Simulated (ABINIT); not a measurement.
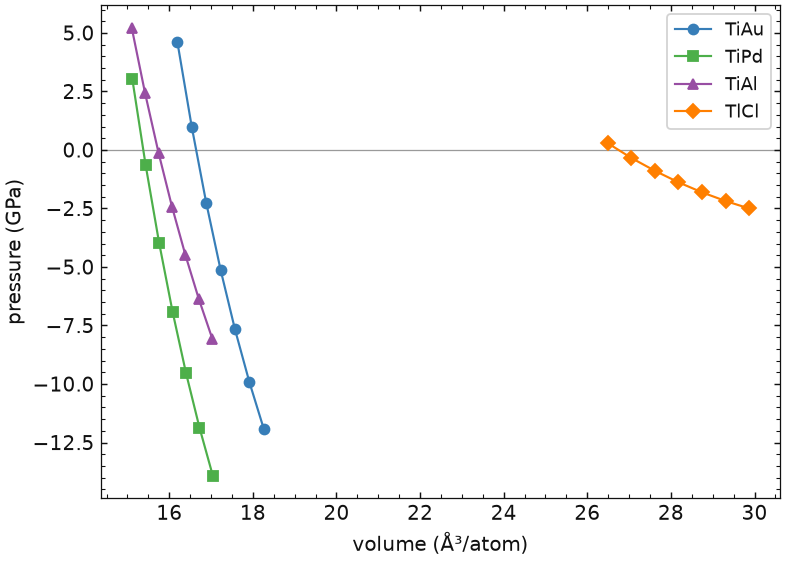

Figure. Pressure against volume, with one curve for each compound, for TiAl, TiAu, TiPd and TlCl (all in space group Pm-3m (No. 221)).

Settings that differ: TiAu: wave cutoff 1140 eV, k mesh 8×8×8; TiPd: wave cutoff 1140 eV, k mesh 8×8×8; TiAl: wave cutoff 1140 eV, k mesh 8×8×8; TlCl: wave cutoff 844 eV, k mesh 7×7×7.

The fitted equilibrium volumes, smallest first, are TiPd 15.376, TiAl 15.728, TiAu 16.640, TlCl 26.751 Å³/atom. The fitted bulk moduli, smallest first, are TlCl 30.2, TiAl 118.7, TiAu 159.8, TiPd 171.2 GPa. For TiAu, the pressure falls from 4.61 GPa at volume 16.19 Å³/atom to −11.92 GPa at 18.26 Å³/atom, and changes sign near 16.64 Å³/atom. For TiPd, the pressure falls from 3.05 GPa at volume 15.11 Å³/atom to −13.93 GPa at 17.04 Å³/atom, and changes sign near 15.38 Å³/atom. For TiAl, the pressure falls from 5.23 GPa at volume 15.10 Å³/atom to −8.06 GPa at 17.03 Å³/atom, and changes sign near 15.73 Å³/atom.

Calculation (ABINIT 10.8.3): plane-wave DFT, no spin polarisation; energies at scaled volumes of the given cell, shape and fractions fixed, counted from the fit's minimum, third-order Birch-Murnaghan fit. Level: PBEsol.

| setting | value |
| --- | --- |
| occupations | Fermi–Dirac |
| smearing width | 0.05 eV |
| potentials | PseudoDojo NC SR PBEsol v0.4.1 standard |

Keep in mind: pressures at fixed basis lie under the slope of the energies; spin-orbit coupling left out, heavy elements (TiAu, TlCl).

Time and hardware: 4 timed runs behind this (PBEsol equation of state; inputs of 2 atoms) took 41 s to 6.9 min of wall time each, on 1 to 4 threads or MPI ranks of AMD EPYC 7R43 (Zen 3) or Arm Neoverse V2. Launch command of the longest: `abinit run.abi > log 2>&1`. The hosts were shared with other jobs, which can slow a run.
